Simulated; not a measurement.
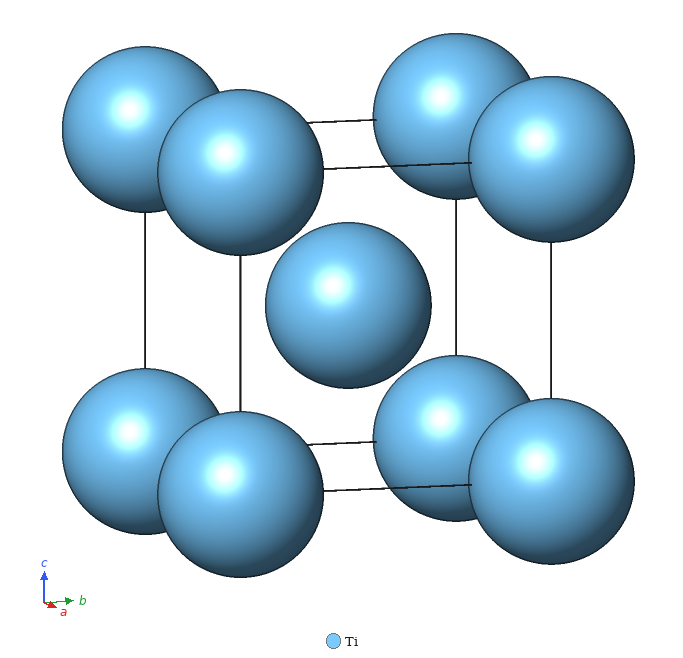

Shown here is a spheres-only view of the crystal, taken slightly off an axis. The parallelepiped is the conventional unit cell.

Ti, space group Im-3m (No. 229), a = 3.23 Å, b = 3.23 Å, c = 3.23 Å, α = 90.00°, β = 90.00°, γ = 90.00°.

The numbers come from an electronic-structure code, DFT PBEsol, scalar-relativistic, plane waves, PAW, using a kinetic-energy cutoff of 420 eV, k-points about 0.14 Å⁻¹ apart, Gaussian smearing of 0.15 eV, no spin polarisation.

What does the calculation say: metal or gapped?

No gap: in this calculation bands cross the Fermi level.

How far is the cell from zero pressure?

The computed pressure is -2.2 GPa (stretched: it would shrink).

The structure comes from a measured structure from the Crystallography Open Database. The cell was then strained or its atoms displaced on purpose. It was run through an electronic-structure code as a DFT input.

Cost: the PBEsol single point behind this took 2.5 s of wall time on one thread of Arm Neoverse V1, with a peak memory of 0.31 GiB. The host was shared, so the time is rough. The program was a development build.
